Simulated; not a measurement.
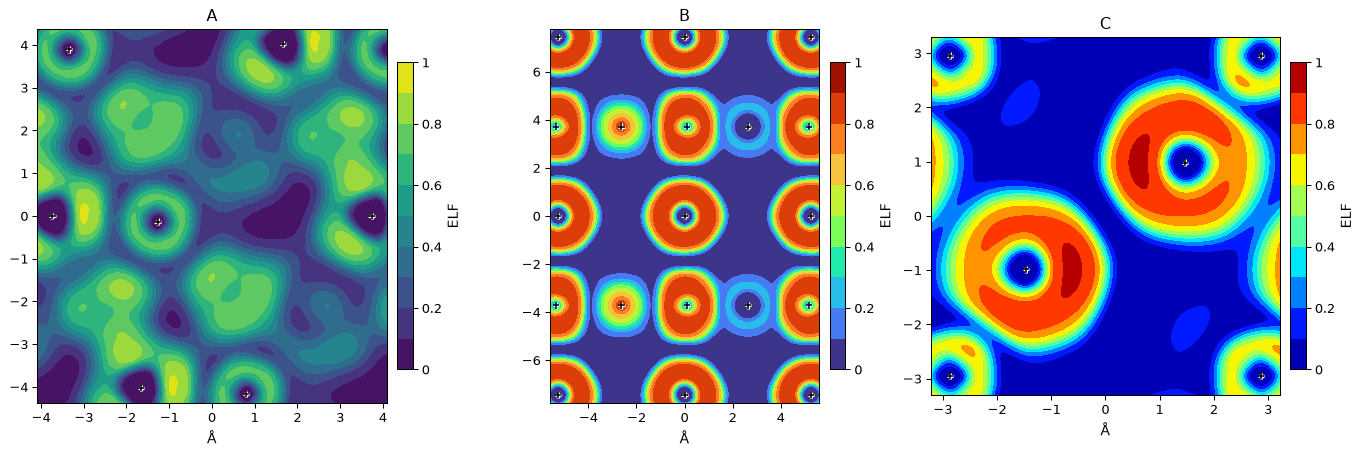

The electron localisation function of 3 systems, each on a plane through atoms (crosses mark nuclei in the plane).

Computed with DFT, r2SCAN, plane waves, PAW.

System 1: P2W, the (110) plane of the conventional cell. Space group C2/m; started from the measured structure prototype, which need not be the ambient phase.

```
CELL_PARAMETERS angstrom
8.48437 0.00000 -0.00051
0.00000 3.19133 0.00000
-3.65501 0.00000 6.51681
ATOMIC_POSITIONS crystal
P 0.13851 0.00000 0.02540
P 0.63851 0.50000 0.02540
P 0.36149 0.50000 0.97460
P 0.86149 0.00000 0.97460
P 0.10019 0.50000 0.40115
P 0.60019 0.00000 0.40115
P 0.39981 0.00000 0.59885
P 0.89981 0.50000 0.59885
W 0.34182 0.50000 0.29322
W 0.84182 0.00000 0.29322
W 0.15818 0.00000 0.70678
W 0.65818 0.50000 0.70678
```

System 2: Cs2InAgCl6, the (101) plane of the conventional cell. Space group Fm-3m; started from the double perovskite (elpasolite) prototype, which need not be the ambient phase.

System 3: TiS2, the (110) plane of the conventional cell. Space group P-3m1; started from the 1T (CdI2) bulk prototype, which need not be the ambient phase; computed without spin polarisation.

Q: Which map belongs to which system?

A: Panel A is system 1, P2W: the plane holds P and W. P–W (2.47 Å): the ELF peaks at about 0.90 in the valence shell of P, 0.7 Å from its nucleus, and is about 0.55 at the midpoint. Panel B is system 2, Cs2InAgCl6: the plane holds Cs, Ag, In and Cl. In–Cl (2.54 Å): the ELF peaks at about 0.85 in the valence shell of Cl, 0.8 Å from its nucleus, and is about 0.35 at the midpoint. Panel C is system 3, TiS2: the plane holds Ti and S. Ti–S (2.42 Å): the ELF peaks at about 0.85 in the valence shell of S, 0.8 Å from its nucleus, and is about 0.50 at the midpoint.

Cost: 3 timed runs behind this (r2SCAN single point; inputs of 3 to 10 atoms) took 4.4 to 8.2 s of wall time each, on 4 threads of various Intel Xeon processors. Launch command: `dft run input.yaml --threads 4 --pin off --max-ram 7372MiB --backend cpu --events-out ev --progress --plain --runs-dir out`. The hosts were shared, and the program was a development build.
